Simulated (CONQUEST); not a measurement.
# Geometry relaxation, with input and output: AlN (part 2 of 2)

AlN (P1, 4 atoms in the cell); Kohn-Sham DFT of a periodic cell, PBEint, PseudoDojo NC PBEsol, spin-polarised (CONQUEST 1.3); 9×9×6 k-mesh, fermi-dirac of 0.1 eV, collinear spins. The structure derives from a Materials Project entry. It belongs to a series of runs on one base structure; here: atoms moved at random by about 0.1 A.

Geometry of the input (Å; fractional positions):
```
3.0886  0.0000  0.0000
0.0000  3.0886  0.0000
0.0000  0.0000  4.3680
Al 0.0004  0.9643  0.0217
Al 0.5004  0.4643  0.5217
N  0.0169  0.4989  0.7651
N  0.5169  0.9989  0.2651
```

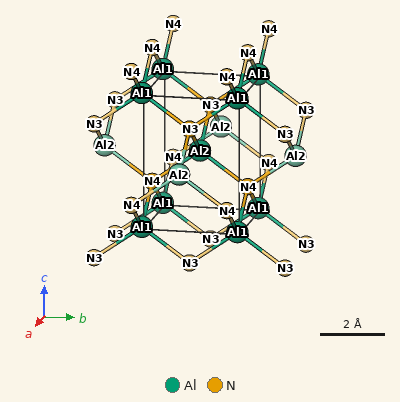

*The geometry at step 2 of the log (ball-and-stick view of the cell of the calculation, seen slightly off an axis; neighbours outside the cell are drawn fainter; atoms are numbered from 1 in the order of the input).*

## Log, continued
```
      force: Maximum force :        0.00579453(Ha/a0) on atom         1 in z direction
      force: Force Residual:        0.00674256 Ha/a0
      force: Total stress:        -21.08373450    -0.00734246    -1.10614484 GPa
                            -0.00734246   -17.87863241    -0.44606711
                            -1.10614484    -0.44606711   -19.20715437
      force: Average pressure:     19.38984042 GPa

      get_E_and_F: Change in energy during last step of electronic optimisation:  0.77218E-10
      safemin: exit after    6 iterations with energy      -25.3591650546 Ha

      Simulation cell dimensions:     5.8367 a0 x     5.8367 a0 x     8.2543 a0

      Atomic coordinates (a0)
         Atom         X         Y         Z  Species
            1    0.0593    5.7267    0.1661        1
            2    2.9777    2.8084    4.2933        2
            3    0.0422    2.8143    6.3275        3
            4    2.9606    5.7327    2.2003        3

    GeomOpt - Iter:    1 MaxF:   0.00579453 Ha/a0 E:     -25.35916505 Ha dE:    -0.00935393 Ha

    Force Residual:              0.00674256 Ha/a0
    Maximum force:               0.00579453 Ha/a0
    Force tolerance:             0.00050000 Ha/a0
    Energy change:              -0.00935393 Ha
    cg_run: gamma =   0.02751806

      safemin: seeking bracketing triplet of points

          Harris-Foulkes Energy            :       -25.359389181695327 Ha
          Harris-Foulkes Energy            :       -25.359386948280857 Ha
          Harris-Foulkes Energy            :       -25.359385358049707 Ha
          Harris-Foulkes Energy            :       -25.359385333443317 Ha
          Harris-Foulkes Energy            :       -25.359385331767520 Ha
      PulayMixSC: Reached SCF tolerance of  0.64083E-07 after      5 iterations
      | Number of electrons (u/d)=         7.999994        7.999994
      |* Harris-Foulkes energy   =       -25.359385331767520 Ha
      |* DFT total energy        =       -25.359385331765289 Ha
      get_E_and_F: Change in energy during last step of electronic optimisation:  0.16758E-08
          Harris-Foulkes Energy            :       -25.359286484468150 Ha
          Harris-Foulkes Energy            :       -25.359284258071703 Ha
          Harris-Foulkes Energy            :       -25.359282664623382 Ha
          Harris-Foulkes Energy            :       -25.359282640710347 Ha
          Harris-Foulkes Energy            :       -25.359282640667484 Ha
      PulayMixSC: Reached SCF tolerance of  0.64256E-07 after      5 iterations
      | Number of electrons (u/d)=         7.999994        7.999994
      |* Harris-Foulkes energy   =       -25.359282640667484 Ha
      |* DFT total energy        =       -25.359282640665295 Ha
      get_E_and_F: Change in energy during last step of electronic optimisation:  0.42863E-10

      safemin: Interpolating minimum

          Harris-Foulkes Energy            :       -25.359393060413169 Ha
          Harris-Foulkes Energy            :       -25.359391569519307 Ha
          Harris-Foulkes Energy            :       -25.359390505519279 Ha
          Harris-Foulkes Energy            :       -25.359390489379415 Ha
          Harris-Foulkes Energy            :       -25.359390488817048 Ha
      PulayMixSC: Reached SCF tolerance of  0.52133E-07 after      5 iterations
      | Number of electrons (u/d)=         7.999994        7.999994
      |* Harris-Foulkes energy   =       -25.359390488817048 Ha
      |* DFT total energy        =       -25.359390488815635 Ha

      force: Forces on atoms (Ha/a0)
      force:  Atom   X              Y              Z
      force:     1  -0.0007258090  -0.0009022947  -0.0000582617
      force:     2  -0.0007258090  -0.0009022947  -0.0000582618
      force:     3   0.0002437724   0.0006805567   0.0000033608
      force:     4   0.0002437724   0.0006805567   0.0000033608

      force: Maximum force :        0.00090229(Ha/a0) on atom         1 in y direction
      force: Force Residual:        0.00096616 Ha/a0
      force: Total stress:        -19.40007018     0.00198442    -0.26302358 GPa
                             0.00198442   -19.56777025     0.34890039
                            -0.26302358     0.34890039   -19.27360495
      force: Average pressure:     19.41381513 GPa

      get_E_and_F: Change in energy during last step of electronic optimisation:  0.56237E-09
      safemin: exit after    3 iterations with energy      -25.3593904888 Ha

      Simulation cell dimensions:     5.8367 a0 x     5.8367 a0 x     8.2543 a0

      Atomic coordinates (a0)
         Atom         X         Y         Z  Species
            1    0.0520    5.7318    0.1514        1
            2    2.9703    2.8135    4.2786        2
            3    0.0483    2.8089    6.3421        3
            4    2.9666    5.7273    2.2149        3

    GeomOpt - Iter:    2 MaxF:   0.00090229 Ha/a0 E:     -25.35939049 Ha dE:    -0.00022543 Ha

    Force Residual:              0.00096616 Ha/a0
    Maximum force:               0.00090229 Ha/a0
    Force tolerance:             0.00050000 Ha/a0
    Energy change:              -0.00022543 Ha
    cg_run: gamma =   0.00048604

      safemin: seeking bracketing triplet of points

          Harris-Foulkes Energy            :       -25.359395175155061 Ha
          Harris-Foulkes Energy            :       -25.359395142793574 Ha
          Harris-Foulkes Energy            :       -25.359395119662736 Ha
          Harris-Foulkes Energy            :       -25.359395119314716 Ha
          Harris-Foulkes Energy            :       -25.359395119311401 Ha
      PulayMixSC: Reached SCF tolerance of  0.76614E-08 after      5 iterations
      | Number of electrons (u/d)=         7.999994        7.999994
      |* Harris-Foulkes energy   =       -25.359395119311401 Ha
      |* DFT total energy        =       -25.359395119311412 Ha
      get_E_and_F: Change in energy during last step of electronic optimisation:  0.33147E-11
          Harris-Foulkes Energy            :       -25.359395164247665 Ha
          Harris-Foulkes Energy            :       -25.359395131896484 Ha
          Harris-Foulkes Energy            :       -25.359395108762623 Ha
          Harris-Foulkes Energy            :       -25.359395108415264 Ha
      PulayMixSC: Reached SCF tolerance of  0.77007E-07 after      4 iterations
      | Number of electrons (u/d)=         7.999994        7.999994
      |* Harris-Foulkes energy   =       -25.359395108415264 Ha
      |* DFT total energy        =       -25.359395108411189 Ha
      get_E_and_F: Change in energy during last step of electronic optimisation:  0.34736E-09

      safemin: Interpolating minimum

          Harris-Foulkes Energy            :       -25.359395704263797 Ha
          Harris-Foulkes Energy            :       -25.359395696106780 Ha
          Harris-Foulkes Energy            :       -25.359395690271587 Ha
          Harris-Foulkes Energy            :       -25.359395690184115 Ha
      PulayMixSC: Reached SCF tolerance of  0.27189E-07 after      4 iterations
      | Number of electrons (u/d)=         7.999994        7.999994
      |* Harris-Foulkes energy   =       -25.359395690184115 Ha
      |* DFT total energy        =       -25.359395690183632 Ha

      force: Forces on atoms (Ha/a0)
      force:  Atom   X              Y              Z
      force:     1  -0.0001825830  -0.0000300333  -0.0000214693
      force:     2  -0.0001825830  -0.0000300333  -0.0000214693
      force:     3  -0.0002780448  -0.0001388462  -0.0000004279
      force:     4  -0.0002780448  -0.0001388462  -0.0000004279

      force: Maximum force :        0.00027804(Ha/a0) on atom         3 in x direction
      force: Force Residual:        0.00025621 Ha/a0
      force: Total stress:        -19.38969075     0.01278562    -0.08965816 GPa
                             0.01278562   -19.56548428     0.09337550
                            -0.08965816     0.09337550   -19.26406121
      force: Average pressure:     19.40641208 GPa

      get_E_and_F: Change in energy during last step of electronic optimisation:  0.87471E-10
      safemin: exit after    3 iterations with energy      -25.3593956902 Ha

      Simulation cell dimensions:     5.8367 a0 x     5.8367 a0 x     8.2543 a0

      Atomic coordinates (a0)
         Atom         X         Y         Z  Species
            1    0.0499    5.7293    0.1513        1
            2    2.9683    2.8110    4.2784        2
            3    0.0490    2.8108    6.3421        3
            4    2.9673    5.7292    2.2149        3

    GeomOpt - Iter:    3 MaxF:   0.00027804 Ha/a0 E:     -25.35939569 Ha dE:    -0.00000520 Ha

    Force Residual:              0.00025621 Ha/a0
    Maximum force:               0.00027804 Ha/a0
    Force tolerance:             0.00050000 Ha/a0
    Energy change:              -0.00000520 Ha

    GeomOpt converged in    3 iterations
    cg_run: maximum force below threshold:      0.00028 Ha/a0

    BIBLIOGRAPHY: Please consider citing the following references in the conquest.bib file

    CONQUEST:         Bowler2002pt, Miyazaki2004, Nakata2020
    Basis:            Bowler2019
    DM:               Bowler:2006xr
    Pseudopotentials: Hamann2013, Bowler2019
    XC references from LibXC:

    Warnings written to file Conquest_warnings; please check
```

## File coord_next.dat
```
      5.83667105910000039      0.00000000000000000      0.00000000000000000
      0.00000000000000000      5.83667105910000039      0.00000000000000000
      0.00000000000000000      0.00000000000000000      8.25429937080000009
       4
      0.04993401352580577      5.72931831704198657      0.15125809068410992     1  T  T  T
      2.96826954307938795      2.81098278748742203      4.27840777608337319     2  T  T  T
      0.04899412835273413      2.81082767664049449      6.34208817365750388     3  T  T  T
      2.96732965789741909      5.72916320618402075      2.21493848825876904     3  T  T  T
```

## Trajectory as extended XYZ (Å, eV, eV/Å), 4 frames, from step=0 to step=3
```
4
Lattice="3.0886 0.0000 0.0000 0.0000 3.0886 0.0000 0.0000 0.0000 4.3680" Properties=species:S:1:pos:R:3:forces:R:3 step=0 energy=-689.80350
Al    0.0013    2.9784    0.0946    1.0428   1.8043  -0.2323
Al    1.5456    1.4341    2.2786    1.0428   1.8043  -0.2323
N     0.0522    1.5409    3.3420   -1.0369  -1.7913   0.2205
N     1.5966    3.0852    1.1580   -1.0369  -1.7913   0.2205
4
Lattice="3.0886 0.0000 0.0000 0.0000 3.0886 0.0000 0.0000 0.0000 4.3680" Properties=species:S:1:pos:R:3:forces:R:3 step=1 energy=-690.05804
Al    0.0314    3.0304    0.0879   -0.1810   0.0563  -0.2980
Al    1.5757    1.4861    2.2719   -0.1810   0.0563  -0.2980
N     0.0224    1.4893    3.3483    0.1542  -0.0628   0.2966
N     1.5667    3.0336    1.1643    0.1542  -0.0628   0.2966
4
Lattice="3.0886 0.0000 0.0000 0.0000 3.0886 0.0000 0.0000 0.0000 4.3680" Properties=species:S:1:pos:R:3:forces:R:3 step=2 energy=-690.06417
Al    0.0275    3.0332    0.0801   -0.0373  -0.0464  -0.0030
Al    1.5718    1.4888    2.2641   -0.0373  -0.0464  -0.0030
N     0.0256    1.4864    3.3561    0.0125   0.0350   0.0002
N     1.5699    3.0307    1.1721    0.0125   0.0350   0.0002
4
Lattice="3.0886 0.0000 0.0000 0.0000 3.0886 0.0000 0.0000 0.0000 4.3680" Properties=species:S:1:pos:R:3:forces:R:3 step=3 energy=-690.06431
Al    0.0264    3.0318    0.0800   -0.0094  -0.0015  -0.0011
Al    1.5707    1.4875    2.2640   -0.0094  -0.0015  -0.0011
N     0.0259    1.4874    3.3561   -0.0143  -0.0071   0.0000
N     1.5702    3.0317    1.1721   -0.0143  -0.0071   0.0000
```

## Results in brief

| quantity | value |
| --- | --- |
| outcome | converged |
| space group (tolerance 0.01 Å) | P1 (1) → F-43m (216) |
| electrons treated | 16 |
| free energy | −690.0643 eV |
| Fermi energy | −5.830 eV |
| gap on the k-point mesh | 3.97 eV |
| net moment of the cell | 0.00 μB |
| pressure | 19.41 GPa |
| final volume | 41.67 Å³ |
| largest force (length of the vector) at the end | 0.016 eV/Å |
| final cell | a = 3.089 Å, b = 3.089 Å, c = 4.368 Å, α = 90.00°, β = 90.00°, γ = 90.00° |
| hardware | 1 thread of Intel Xeon (Sapphire Rapids), 16 GiB of memory available, shared host |

Settings chosen away from the usual ones: atoms moved at random by about 0.1 A. Further notes kept with the run: read_and_write: Functional in input file differs to pseudopotential but proceeding: -60062 -116133. Points of doubt noted for this run: potential of other functional; small atomic basis. The cell is under a pressure of 19.4 GPa at this level, so it is not at its equilibrium volume.
